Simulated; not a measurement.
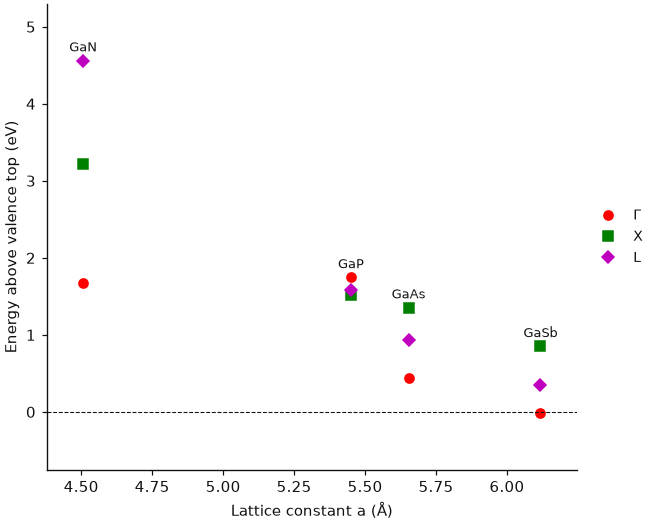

Lowest conduction level at each named k point, counted from the valence-band top at Γ, for four zincblende crystals against the lattice constant, each in its database cell. A negative value at Γ means that the s-like level, then filled, lies under the p-like triplet: the bands are inverted and there is no gap. All by LAPW with PBEsol, without spin-orbit coupling, no moments; potentials: all-electron LAPW.

**How does the value at Γ change from N to Sb?**

GaN 1.68, GaP 1.75, GaAs 0.45 and GaSb −0.02 eV: it falls by 1.70 eV overall, and GaN and GaP lie too close to rank.

**With the valence top at Γ, which of these have their lowest conduction level there too?**

GaN and GaAs (direct among these points); GaP has it at X or L. GaSb is inverted, with no gap.

```
compound  a (Å)    k mesh  Γ (eV)  X (eV)  L (eV)
     GaN  4.507  10×10×10    1.68    3.22    4.56
     GaP  5.451     8×8×8    1.75    1.52    1.58
    GaAs  5.654     8×8×8    0.45    1.35    0.93
    GaSb  6.118     8×8×8   −0.02    0.85    0.35
```

Spin-orbit coupling is left out, which matters for Sb and As. LDA, GGA and most meta-GGA functionals understate gaps. The usual form of GaN is wurtzite. GaP: measured GaP has its conduction bottom near X; the order of its valleys hangs on the functional and the volume. Measured GaSb has a positive gap at its own volume; this functional understates it. The cells are as the databases list them, so they lie at different pressures for this functional.

Timing: 4 timed runs behind this (PBEsol single point; inputs of 2 atoms) needed 10 to 37 s of wall time each, on one thread of Arm Neoverse V2 or Intel Xeon at 2.5 GHz (Skylake/Cascade Lake). Launch command: `dft run input.yaml --threads 1 --pin off --max-ram 3072MiB --backend cpu --events-out ev --progress --plain --runs-dir out`. The hosts were shared, so the times are rough. The program was a development build.
